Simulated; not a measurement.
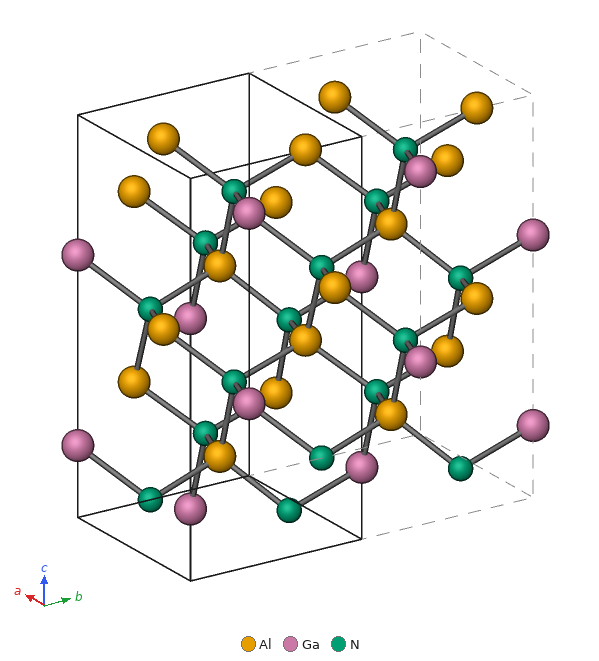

View from a general direction, drawn as a ball-and-stick model. A block of 1×2×1 cells is shown, with one simulation cell in solid outline.

This input was run:
```yaml
crystal:
  lattice:
    - [0.0, -4.4012372922, 0.0]
    - [0.0, 0.0, -4.4012372922]
    - [9.3024745843, 0.0, 0.0]
  atoms:
    - { symbol: Al, position: [0.5, 1.0, 0.8884349333] }
    - { symbol: Al, position: [0.5, 1.0, 0.4153095029] }
    - { symbol: Al, position: [1.0, 0.5, 0.8884349333] }
    - { symbol: Al, position: [1.0, 0.5, 0.4153095029] }
    - { symbol: Al, position: [0.5, 0.5, 0.1787467876] }
    - { symbol: Al, position: [0.5, 0.5, 0.6518722181] }
    - { symbol: Ga, position: [1.0, 1.0, 0.1787467876] }
    - { symbol: Ga, position: [1.0, 1.0, 0.6518722181] }
    - { symbol: "N", position: [0.2555418398, 0.7444581602, 0.0578434447] }
    - { symbol: "N", position: [0.2555418398, 0.7444581602, 0.5309688751] }
    - { symbol: "N", position: [0.7444581602, 0.2555418398, 0.0578434447] }
    - { symbol: "N", position: [0.7444581602, 0.2555418398, 0.5309688751] }
    - { symbol: "N", position: [0.2555418398, 0.2555418398, 0.7727755611] }
    - { symbol: "N", position: [0.2555418398, 0.2555418398, 0.2996501306] }
    - { symbol: "N", position: [0.7444581602, 0.7444581602, 0.7727755611] }
    - { symbol: "N", position: [0.7444581602, 0.7444581602, 0.2996501306] }
basis:
  ecutwfc: 500
kpoints:
  mp_grid: { grid: [5, 5, 3] }
hamiltonian:
  xc: r2scan
scf:
  occupations: { method: gaussian, width: 0.05 }
output:
  forces: true
  stress: true
  eigenvalues: true
```
Run as:
```sh
dft run input.yaml --threads 2 --pin off --max-ram 5120MiB --backend cpu --events-out ev --progress --plain --runs-dir out
```

All computed values are from DFT r2SCAN, scalar-relativistic, plane waves, PAW. Settings: plane waves up to 500 eV, k-point mesh 5×5×3, Gaussian smearing of 0.05 eV, no spin polarisation.

Question: Classify it as metallic or gapped, with the value.

Answer: A semiconductor at this level, with a gap of 1.30 eV on the k-mesh (the true edges may lie between mesh points, so the gap can be somewhat smaller).

Question: How far is the cell from zero pressure?

Answer: The computed pressure is -6.8 GPa (stretched: it would shrink). The stress isn't hydrostatic: its largest component is 15.7 GPa in size.

Origin of the cell: a structure listed in the Materials Project. The crystal was then opened or pressed together across a cut. A calculation with the program used it as input.

At this level of theory the run's own cell isn't at rest (stretched, at -7 GPa and forces up to 4.6 eV/Å), so its distances can differ from those at equilibrium, the more so the softer the solid.

The r2SCAN single point behind this (16 atoms in its input) took 21 s on 2 threads of Arm Neoverse V2, with a peak memory of 0.8 GiB. The host was shared, so the time is rough. The program was a development build.
